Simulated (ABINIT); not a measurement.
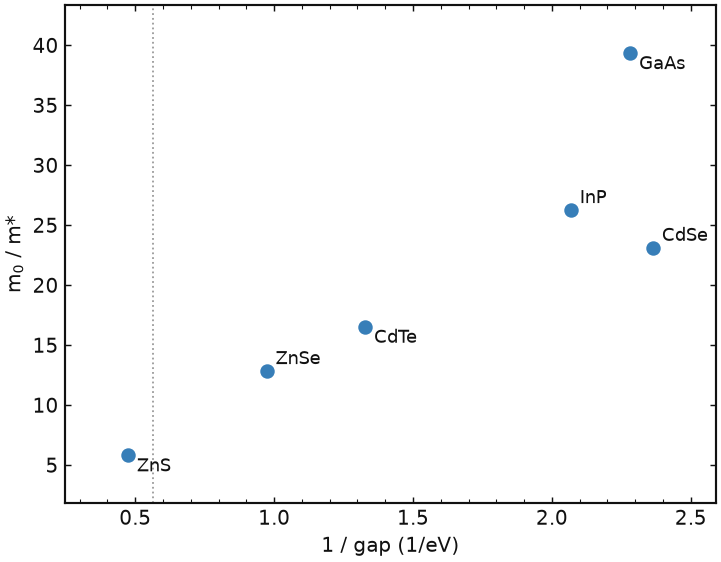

Inverse electron mass at the conduction-band bottom at Γ (harmonic mean of the principal masses, from density-functional perturbation theory in ABINIT) against the inverse direct gap on the same cell, functional and potentials, for zincblende compounds. No spin polarisation, no spin-orbit coupling; potentials: PseudoDojo NC SR LDA v0.4.1 standard, PseudoDojo NC SR PBE v0.4.1 standard, PseudoDojo NC SR PBEsol v0.4 stringent and PseudoDojo NC SR PBEsol v0.4.1 standard.

```
compound  functional  a (Å)  gap at Γ (eV)   m*/m0
    CdSe      PBEsol  6.141          0.423   0.043
    GaAs      PBEsol  5.654          0.438  0.0254
     InP         LDA  5.861          0.484   0.038
    CdTe      PBEsol  6.410          0.753   0.060
    ZnSe         LDA  5.668          1.028   0.078
     ZnS         PBE  5.404          2.113   0.171
```

**GaN (LDA, a = 4.507 Å) has a gap of 1.769 eV (dotted line). Estimate its electron mass.**

The two-band k·p rule m0/m* = 1 + Ep/Eg turns each pair into an energy Ep: CdSe 9.3, GaAs 16.8, InP 12.2, CdTe 11.7, ZnSe 12.2 and ZnS 10.2 eV, with a median of 11.9 eV. Ep varies from compound to compound, so the gap fixes the mass only roughly. With the median, m*/m0 = 1/(1 + 11.9/1.769) = 0.129. The run gives 0.162 (Ep = 9.2 eV), so the estimate is 20 % low.

This Ep is only what the two-band rule gives at this level of theory; tabulated Kane energies are larger. An understated gap makes such a mass too light. Spin-orbit coupling is left out, which matters for Te, In, Se and As. The usual form of CdSe is wurtzite, though both occur. The usual form of GaN is wurtzite.

Run times: 14 timed runs behind this (inputs of 2 atoms) took 9 s to 3.5 min of wall time each (median 44 s), on 1 to 4 threads or MPI ranks of various AMD EPYC, Arm Neoverse and Intel Xeon processors. Of these: LDA single point (3 runs), 9 to 16 s each on 1 to 4 threads or MPI ranks; PBE single point, 43 s on one thread; PBEsol single point (3 runs), 30 to 91 s each on 1 to 4 threads or MPI ranks. Each time covers all that its run computed. The hosts were shared with other jobs, which can slow a run.
